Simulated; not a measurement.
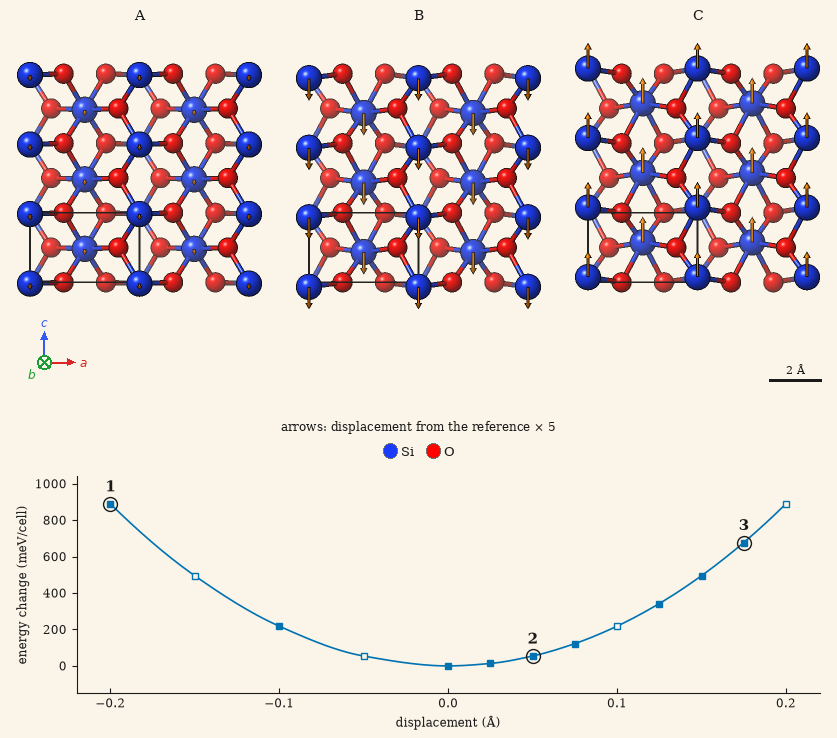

Energy scan for a crystal of SiO2 (P4_2/mnm), in which the whole Si sublattice is shifted rigidly, towards the nearest copy of atom 1 (Si) at 2.690 Å, all else fixed. The frames are shuffled; the numbered points of the plot belong to them. Hollow markers are points alike by symmetry, not computed again. The picture is a ball-and-stick view of the cell of the calculation, repeated 2 × 1 × 3 with one cell outlined, seen along the b axis. Orange arrows: displacements from the reference.

All numbers below come from DFT PBE, scalar-relativistic, plane waves, PAW. Settings: plane-wave cutoff 420 eV; k-point mesh 6 × 6 × 8; occupations gaussian; smearing width 0.05 eV; no spin polarisation. Energies (free energies at the smearing named) are counted from the relaxed crystal.

Which frame belongs to which numbered point?

Point 1 is frame C (the displacement −0.20 Å, 890 meV/cell); 2 is frame A (the displacement 0.05 Å, 54 meV/cell); 3 is frame B (the displacement 0.175 Å, 677 meV/cell). Of the computed points the lowest is at the displacement 0.00 Å, 0 meV/cell. A fit over the points gives a curvature at zero of about 43 eV/Å² per cell. The well is symmetric. At the highest point the shortest interatomic distance is 1.63 Å, against 1.77 Å in the reference. The distortion takes the space group from P4_2/mnm to P4_2nm.

Time and hardware: 9 of the runs behind this (PBE single point; inputs of 6 atoms) took 10 to 17 s of wall time each (median 12 s), on one thread of AMD EPYC 7571. Launch command: `dft run input.yaml --threads 1 --pin off --max-ram 2560MiB --backend cpu --events-out ev --progress --plain --runs-dir out`. The hosts were shared, and the program was a development build.
